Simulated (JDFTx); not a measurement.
# Y (P6_3/mmc) in JDFTx: reference runs

Aim: a first look at Y with PBE, on the cell as given and on a disturbed one.

Program: JDFTx 1.7.0 (patched build). These are calculated values, not measurements. Logs are shortened: lines on timing, memory, paths and dates and some standing lists are left out, and cuts for length are marked. The log counts tension as positive stress, the text compression.

## (1) The structure

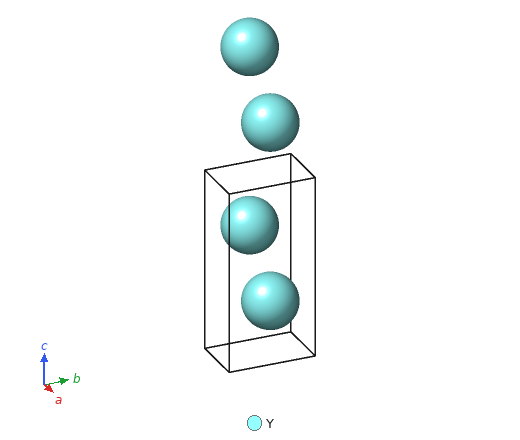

The structure, seen slightly off an axis (yttrium teal).

## (2) Single point, PBE

Input file Y.in:

```
lattice \
    6.8925870670    -3.4462935335     0.0000000000 \
    0.0000000000     5.9691554979     0.0000000000 \
    0.0000000000     0.0000000000    10.8292645298
coords-type Lattice
ion Y      0.6666666667     0.3333333333     0.7500000000 1
ion Y      0.3333333333     0.6666666667     0.2500000000 1

ion-species pseudo/Y.upf
elec-cutoff 36 288
elec-ex-corr gga-PBE
kpoint-folding 8 8 5
elec-smearing Fermi 0.0018374661
elec-n-bands 17
electronic-SCF nIterations 100 energyDiffThreshold 1e-09
electronic-minimize nIterations 30 energyDiffThreshold 1e-7
converge-empty-states yes
forces-output-coords Cartesian

dump-name run.$VAR
dump End Ecomponents EigStats BandEigs Kpoints Forces Stress
```

Potentials or basis: PseudoDojo-SR-PBE-0.5-standard with smoothed tails.

Run with:

```sh
> jdftx -c 1 -i Y.in -o Y.out
```

Output:

```text
*************** JDFTx 1.7.0 (patched build) ***************

Input parsed successfully to the following command list (including defaults):
[... the input with its defaults ...]

---------- Setting up symmetries ----------

Found 24 point-group symmetries of the bravais lattice
Found 24 space-group symmetries with basis
Applied RMS atom displacement 3.97944e-10 bohrs to make symmetries exact.

---------- Initializing the Grid ----------
R =
[      6.89259     -3.44629            0  ]
[            0      5.96916            0  ]
[            0            0      10.8293  ]
unit cell volume = 445.548
G =
[   0.911586   0.526304         -0  ]
[          0    1.05261          0  ]
[          0         -0   0.580204  ]
Minimum fftbox size, Smin = [  56  56  84  ]
Chosen fftbox size, S = [  56  56  84  ]

---------- Initializing tighter grid for wavefunction operations ----------
R =
[      6.89259     -3.44629            0  ]
[            0      5.96916            0  ]
[            0            0      10.8293  ]
unit cell volume = 445.548
G =
[   0.911586   0.526304         -0  ]
[          0    1.05261          0  ]
[          0         -0   0.580204  ]
Minimum fftbox size, Smin = [  40  40  60  ]
Chosen fftbox size, S = [  40  40  60  ]

---------- Exchange Correlation functional ----------
Initalized PBE GGA exchange.
Initalized PBE GGA correlation.

---------- Setting up pseudopotentials ----------
Width of ionic core gaussian charges (only for fluid interactions / plotting) set to 0

Reading pseudopotential file 'pseudo/Y.upf':
  'Y' pseudopotential, 'PBE' functional
  Generated using ONCVPSP code by D. R. Hamann
  11 valence electrons, 4 orbitals, 6 projectors, 1001 radial grid points, with lMax = 2
    4S    l: 0   occupation:  2.0   eigenvalue: -1.763769
    4P    l: 1   occupation:  6.0   eigenvalue: -1.025920
    4D    l: 2   occupation:  1.0   eigenvalue: -0.092453
    5S    l: 0   occupation:  2.0   eigenvalue: -0.150767
  Core radius for overlap checks: 1.53 bohrs.

Initialized 1 species with 2 total atoms.

Folded 1 k-points by 8x8x5 to 320 k-points.

---------- Setting up k-points, bands, fillings ----------
Reduced to 30 k-points under symmetry.
Computing the number of bands and number of electrons
Calculating initial fillings.
nElectrons:  22.000000   nBands: 17   nStates: 30

----- Setting up reduced wavefunction bases (one per k-point) -----
average nbasis = 4596.028 , ideal nbasis = 4596.655

---------- Setting up ewald sum ----------
Optimum gaussian width for ewald sums = 2.714583 bohr.
Real space sum over 1521 unit cells with max indices [  6  6  4  ]
Reciprocal space sum over 2057 terms with max indices [  5  5  8  ]

---------- Allocating electronic variables ----------
Initializing wave functions:  linear combination of atomic orbitals
Y pseudo-atom occupations:   s ( 2 2 )  p ( 6 )  d ( 1 )
	FillingsUpdate:  mu: +0.368350819  nElectrons: 22.000000
LCAOMinimize: Iter:   0  F: -77.0578589739428850  |grad|_K:  1.034e-04  alpha:  1.000e+00
	FillingsUpdate:  mu: +0.367996776  nElectrons: 22.000000
LCAOMinimize: Iter:   1  F: -77.0579195779146318  |grad|_K:  7.365e-06  alpha:  8.589e-01  linmin: -5.542e-03  cgtest:  6.291e-02
	FillingsUpdate:  mu: +0.367991082  nElectrons: 22.000000
LCAOMinimize: Iter:   2  F: -77.0579198727457992  |grad|_K:  5.515e-07  alpha:  8.212e-01  linmin: -6.395e-04  cgtest: -7.591e-04
	FillingsUpdate:  mu: +0.367989565  nElectrons: 22.000000
LCAOMinimize: Iter:   3  F: -77.0579198745427476  |grad|_K:  3.348e-08  alpha:  8.888e-01  linmin: -6.751e-03  cgtest:  5.186e-02
LCAOMinimize: Converged (|Delta F|<1.000000e-06 for 2 iters).

-------- Electronic minimization -----------
Will mix electronic density at each iteration.
	FillingsUpdate:  mu: +0.367989565  nElectrons: 22.000000
	FillingsUpdate:  mu: +0.354460036  nElectrons: 22.000000
SCF: Cycle:  0   F: -77.099497370674669   dF: -4.158e-02   |Residual|: 4.533e-02   |deigs|: 1.159e-02
	FillingsUpdate:  mu: +0.350961638  nElectrons: 22.000000
SCF: Cycle:  1   F: -77.101680149928598   dF: -2.183e-03   |Residual|: 2.818e-02   |deigs|: 9.063e-03
	FillingsUpdate:  mu: +0.347085714  nElectrons: 22.000000
SCF: Cycle:  2   F: -77.102510491486669   dF: -8.303e-04   |Residual|: 9.307e-03   |deigs|: 1.186e-02
	FillingsUpdate:  mu: +0.348334480  nElectrons: 22.000000
SCF: Cycle:  3   F: -77.102506154297018   dF: +4.337e-06   |Residual|: 7.231e-03   |deigs|: 4.437e-03
	FillingsUpdate:  mu: +0.347421699  nElectrons: 22.000000
SCF: Cycle:  4   F: -77.102562490586251   dF: -5.634e-05   |Residual|: 6.635e-04   |deigs|: 2.798e-03
	FillingsUpdate:  mu: +0.347326862  nElectrons: 22.000000
SCF: Cycle:  5   F: -77.102562631385396   dF: -1.408e-07   |Residual|: 1.303e-03   |deigs|: 3.427e-04
	FillingsUpdate:  mu: +0.347516057  nElectrons: 22.000000
SCF: Cycle:  6   F: -77.102565496462404   dF: -2.865e-06   |Residual|: 3.042e-04   |deigs|: 5.899e-04
	FillingsUpdate:  mu: +0.347471896  nElectrons: 22.000000
SCF: Cycle:  7   F: -77.102565806930400   dF: -3.105e-07   |Residual|: 9.269e-05   |deigs|: 1.318e-04
	FillingsUpdate:  mu: +0.347475348  nElectrons: 22.000000
SCF: Cycle:  8   F: -77.102566001844949   dF: -1.949e-07   |Residual|: 5.272e-05   |deigs|: 1.582e-05
	FillingsUpdate:  mu: +0.347479082  nElectrons: 22.000000
SCF: Cycle:  9   F: -77.102566086194827   dF: -8.435e-08   |Residual|: 1.944e-05   |deigs|: 1.322e-05
	FillingsUpdate:  mu: +0.347480567  nElectrons: 22.000000
SCF: Cycle: 10   F: -77.102566122235245   dF: -3.604e-08   |Residual|: 5.812e-06   |deigs|: 1.238e-05
	FillingsUpdate:  mu: +0.347480816  nElectrons: 22.000000
SCF: Cycle: 11   F: -77.102566139713531   dF: -1.748e-08   |Residual|: 3.324e-06   |deigs|: 1.124e-05
	FillingsUpdate:  mu: +0.347481178  nElectrons: 22.000000
SCF: Cycle: 12   F: -77.102566147790981   dF: -8.077e-09   |Residual|: 3.141e-06   |deigs|: 9.079e-06
	FillingsUpdate:  mu: +0.347480928  nElectrons: 22.000000
SCF: Cycle: 13   F: -77.102566151460962   dF: -3.670e-09   |Residual|: 1.933e-06   |deigs|: 6.248e-06
	FillingsUpdate:  mu: +0.347480804  nElectrons: 22.000000
SCF: Cycle: 14   F: -77.102566153214980   dF: -1.754e-09   |Residual|: 8.305e-07   |deigs|: 7.304e-06
	FillingsUpdate:  mu: +0.347480766  nElectrons: 22.000000
SCF: Cycle: 15   F: -77.102566154018831   dF: -8.039e-10   |Residual|: 4.695e-07   |deigs|: 7.172e-06
	FillingsUpdate:  mu: +0.347480768  nElectrons: 22.000000
SCF: Cycle: 16   F: -77.102566154440680   dF: -4.218e-10   |Residual|: 4.970e-07   |deigs|: 8.509e-06
SCF: Converged (|Delta E|<1.000000e-09 for 2 iters).

Setting wave functions to eigenvectors of Hamiltonian
Converging empty states (this may take a while):
EmptyStates: None of the convergence criteria satisfied.
|deigs|: 3.015e-04

# Stress tensor in Cartesian coordinates [Eh/a0^3]:
[ -2.10994e-07            0            0  ]
[            0 -2.10994e-07            0  ]
[            0            0  1.38972e-05  ]

# Ionic positions in lattice coordinates:
ion Y   0.666666666666667   0.333333333333333   0.750000000000000 1
ion Y   0.333333333333333   0.666666666666667   0.250000000000000 1

# Forces in Cartesian coordinates:
force Y   0.000000000000000   0.000000000000000  -0.000000000000000 1
force Y  -0.000000000000000  -0.000000000000000  -0.000000000000000 1

# Energy components:
   Eewald =      -57.6357669241978670
       EH =       13.2244239861979693
     Eloc =      -52.8701626957859432
      Enl =        8.5312039735074965
      Exc =      -15.8861518449888344
 Exc_core =        4.4942131033944959
       KE =       23.0411568495644303
-------------------------------------
     Etot =      -77.1010835523082392
       TS =        0.0014826021324466
-------------------------------------
        F =      -77.1025661544406802

IonicMinimize: Iter:   0  F: -77.102566154440680  |grad|_K:        nan
IonicMinimize: None of the convergence criteria satisfied after 0 iterations.

#--- Lowdin population analysis ---
# oxidation-state Y +0.061 +0.061

Dumping 'run.eigStats' ...
	eMin: -1.220634 at state 0 ( [ +0.000000 +0.000000 +0.000000 ] spin 0 )
	HOMO: +0.347436 at state 18 ( [ +0.125000 +0.250000 +0.000000 ] spin 0 )
	mu  : +0.347481
	LUMO: +0.348907 at state 9 ( [ +0.000000 +0.375000 +0.000000 ] spin 0 )
	eMax: +0.544298 at state 12 ( [ +0.000000 +0.500000 +0.000000 ] spin 0 )
	HOMO-LUMO gap: +0.001470
	Optical gap  : +0.005152 at state 14 ( [ +0.000000 +0.500000 +0.400000 ] spin 0 )
WARNING: the last solve of the electrons (or of bands or displaced states from it) ended unconverged.
Done!
```

It took 2.3 min on 1 thread of Arm Neoverse V1, shared host; peak memory 0.18 GiB.

What came out:

```
Free energy            : -2098.0677 eV
Pressure               : -0.1 GPa
Band gap on the k mesh : none (metal or under the smearing width)
```

Caveat: the empty levels aren't tightly converged.

(Continued in part 2 of 2.)
